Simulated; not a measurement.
The input:

```yaml
crystal:
  lattice:
    - [3.8417188846, 0.0, 0.0]
    - [-1.9208594423, 3.3270261483, 0.0]
    - [0.0, 0.0, 6.33293273]
  atoms:
    - { symbol: Ga, position: [0.3333333333, 0.6666666667, 5.449e-05] }
    - { symbol: Ga, position: [0.6666666667, 0.3333333333, 0.50005449] }
    - { symbol: P, position: [0.3333333333, 0.6666666667, 0.37394551] }
    - { symbol: P, position: [0.6666666667, 0.3333333333, 0.87394551] }
hamiltonian:
  xc: rpbe
  pseudopotentials: { kind: paw }
kpoints:
  mp_grid: { grid: [8, 8, 4] }
  band_path:
    path:
      - [[0.0, 0.0, 0.0], [0.5, 0.0, 0.0], [0.3333333333, 0.3333333333, 0.0], [0.0, 0.0, 0.0], [0.0, 0.0, 0.5], [0.5, 0.0, 0.5], [0.3333333333, 0.3333333333, 0.5], [0.0, 0.0, 0.5]]
      - [[0.5, 0.0, 0.5], [0.5, 0.0, 0.0]]
      - [[0.3333333333, 0.3333333333, 0.0], [0.3333333333, 0.3333333333, 0.5]]
    npoints: 14
scf:
  occupations: { method: fermi_dirac, width: 0.05 }
  n_extra_bands: 10
output:
  forces: true
  stress: true
  eigenvalues: true
  fatbands: false
```

System: wurtzite GaP, space group P6_3mc, 4 atoms in the cell.

RPBE, built-in PAW, no spin polarisation, no spin-orbit coupling, 8×8×4 k mesh, 420 eV cutoff, Fermi-Dirac smearing of 0.05 eV.

What will the band structure look like? The path is Γ–M–K–Γ–A–L–H–A|L–M|K–H.

A semiconductor. The gap along this path is 1.46 eV and direct: both edges lie at Γ. Two bands meet at the valence-band top at Γ: it is doubly degenerate (spin aside). The next level lies only 0.18 eV lower. The top valence band spans 2.9 eV and the lowest conduction band 1.9 eV. The direct gaps are 1.46 eV at Γ, 5.18 eV at K and 2.83 eV at M.

The PAW data sets were made with another functional. LDA, GGA and most meta-GGA functionals understate gaps. The cell is at 5 GPa in this functional. The usual form of GaP is zincblende.

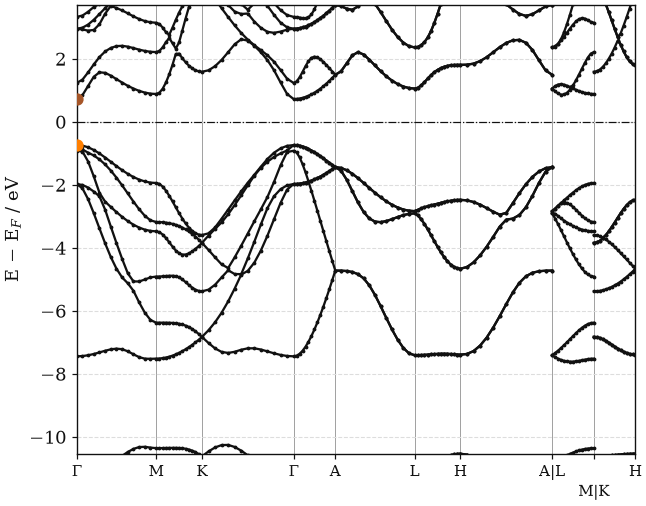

Band structure. Energies are counted from the Fermi level.

Run time: the RPBE band structure behind this (4 atoms in its input) took 11 s (wall time) on 2 threads of Intel Xeon at 2.7 GHz, with a peak memory of 0.43 GiB. Command: `dft run input.yaml --threads 2 --pin off --max-ram 5632MiB --backend cpu --events-out ev --progress --plain --runs-dir out`. The host was shared, and the program was a development build.
